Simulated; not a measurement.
## ZrCu: an electron-density study

Space group Pm-3m; the calculation finds a residual pressure of about 2 GPa at this fixed cell. The cell comes from a database of computed structures, not from a measurement.

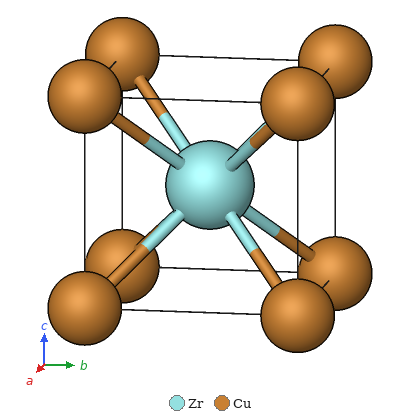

The conventional cell.

Input file:

```
crystal:
  lattice:
    - [3.25266425, 0.0, 0.0]
    - [0.0, 3.25266425, 0.0]
    - [0.0, 0.0, 3.25266425]
  atoms:
    - { symbol: Zr, position: [0.5, 0.5, 0.5] }
    - { symbol: Cu, position: [0.0, 0.0, 0.0] }
basis:
  ecutwfc: 500
  fft_grid_basis: typed
kpoints:
  mp_grid: { grid: [10, 10, 10] }
hamiltonian:
  xc: pbe
  pseudopotentials: { kind: paw }
scf:
  occupations: { method: gaussian, width: 0.05 }
output:
  forces: true
  stress: true
  eigenvalues: true
  bader: true
  write_density: true
  volumetric_format: npy
  elf: true
```

Run with:

```sh
dft run input.yaml --threads 1 --pin off --max-ram 2560MiB --backend cpu --events-out ev --progress --plain --runs-dir out
```

The picture shows the conventional cell (a = 3.25 Å, b = 3.25 Å, c = 3.25 Å, α = 90.00°, β = 90.00°, γ = 90.00°).

Theory: DFT PBE, scalar-relativistic, plane waves, PAW.

Core electrons are frozen (PAW), so the maps are meaningful between the atoms, not at the nuclei.

Part 1: Bonding charge

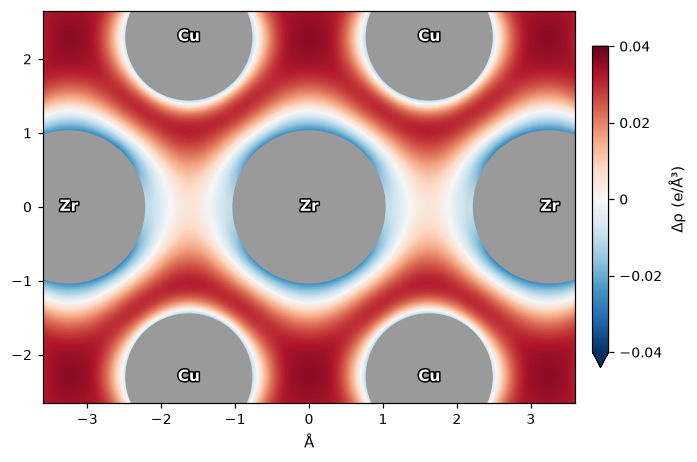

Bonding charge density, ρ(crystal) − Σ ρ(neutral atoms): a map on the (011) plane of the conventional cell, with grey discs over the atomic cores. Cores are masked to 1.0 Å (Zr) and 0.9 Å (Cu).

Q: Where does charge go when the atoms form this crystal?

A: Cu–Zr (2.82 Å): Δρ is +0.018 e/Å³ at the midpoint. Zr–Zr (3.25 Å): Δρ is +0.005 e/Å³ at the midpoint. Cu–Cu (3.25 Å): Δρ is +0.04 e/Å³ at the midpoint. Over the whole cell, outside the masked cores, the largest gain, 0.04 e/Å³, lies 1.6 Å from a copper nucleus and 2.3 Å from a zirconium one, and the largest loss lies at the edge of the masked core of Zr. In all about 0.23 e an atom is rearranged against the free atoms.

Part 2: States by energy

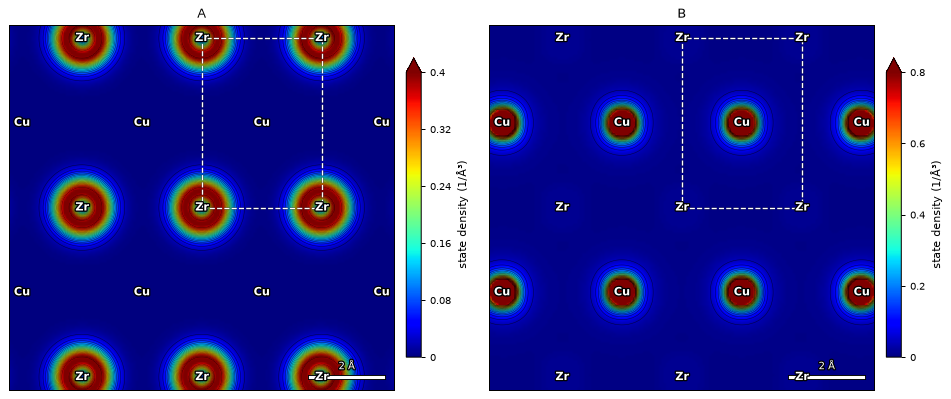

ZrCu: densities of the states in two energy windows, on the (110) plane of the conventional cell.

Q: Match the panels to the energy ranges (zero at the Fermi level): −27.2 to −26.5 eV and −4.8 to −2.4 eV.

A: Panel A: −27.2 to −26.5 eV, a separate group of bands (semicore or deep states), mainly Zr 4p (over 95 %).
Panel B: −4.8 to −2.4 eV, the middle third of the occupied valence band, mainly Cu 3d (80 %) and Zr 4d (10 %).
The characters are Löwdin shares on a minimal set of atomic orbitals.

Part 3: Change of volume

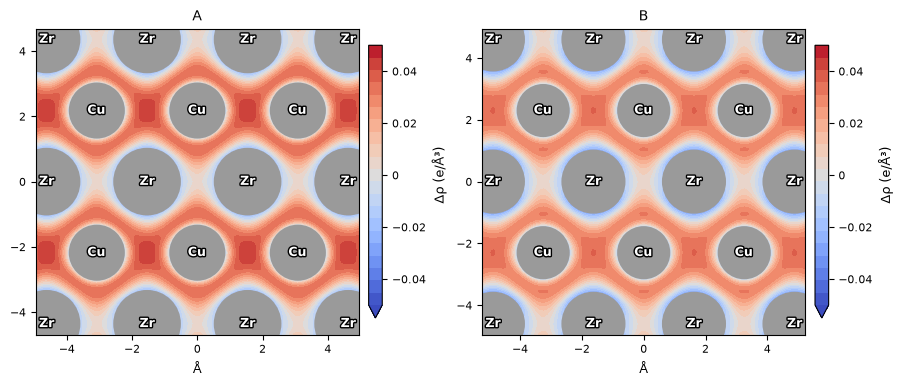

ZrCu: deformation density on the (11̄0) plane of the conventional cell at two volumes, with the same fractional coordinates and one colour scale. Grey discs cover the cores.

Q: Which panel is the larger cell, by how much, and what changes?

A: B is the larger cell: A has 85 % of the volume of B.
From B to A, Cu–Zr goes from 2.82 to 2.67 Å, and Δρ at its midpoint from +0.018 to +0.02 e/Å³.
From B to A, Cu–Cu goes from 3.25 to 3.08 Å, and Δρ at its midpoint from +0.036 to +0.044 e/Å³.
The pressure is 2 GPa in B and 31 GPa in A.
The rearranged charge is 0.23 e an atom in B and 0.22 e in A.

Part 4: Moving an atom

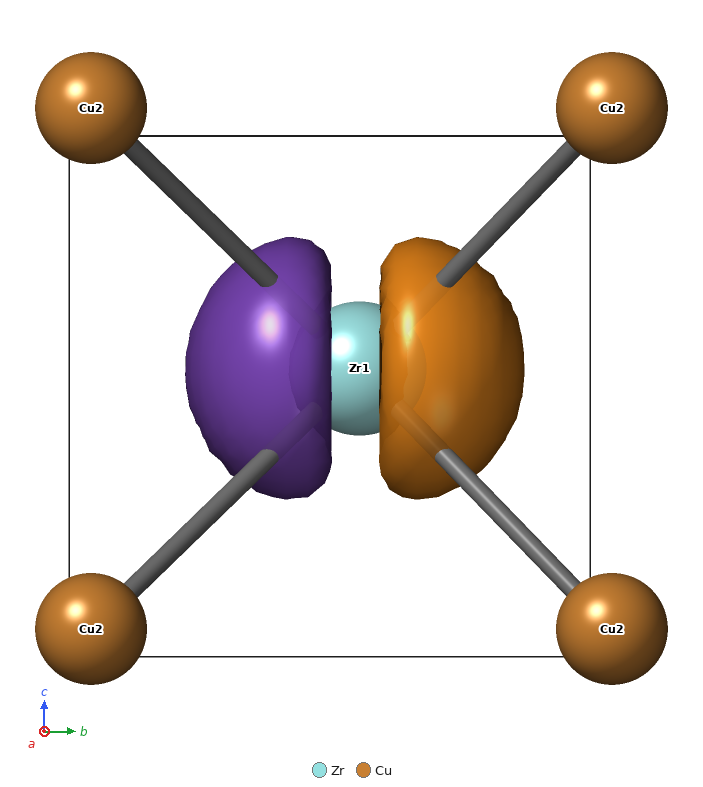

ZrCu: one atom of the 2-atom cell (and its periodic copies) was moved a little. Density after less density before, orange at +0.1 and purple at −0.1 e/Å³, seen along the a axis; cell a = 3.25 Å, b = 3.25 Å, c = 3.25 Å, α = 90.00°, β = 90.00°, γ = 90.00°. The lobes lie largely inside the PAW sphere, where the density is a smoothed one.

Q: Which atom moved, and which way?

A: Zr1 moved towards the orange lobe, to the right in the picture. In the run the shift was 0.05 Å along [0 1 0] in the axes of the cell drawn.

Q: What restoring force does the calculation give for this move?

A: The force on it changes by 0.16 eV/Å along the move, against it: a stiffness of about 3.2 eV/Å² for this sublattice shift.

Part 5: Putting it together

The two pressures give a mean stiffness −ΔP/Δln V of about 176 GPa over this range, with the atoms held at their fractional positions.

Run times: 17 s (base cell), 4.7 s (state densities), 18 s (scaled cell) and 27 s (moved atom), on 1 thread of Arm Neoverse N1 (shared host).
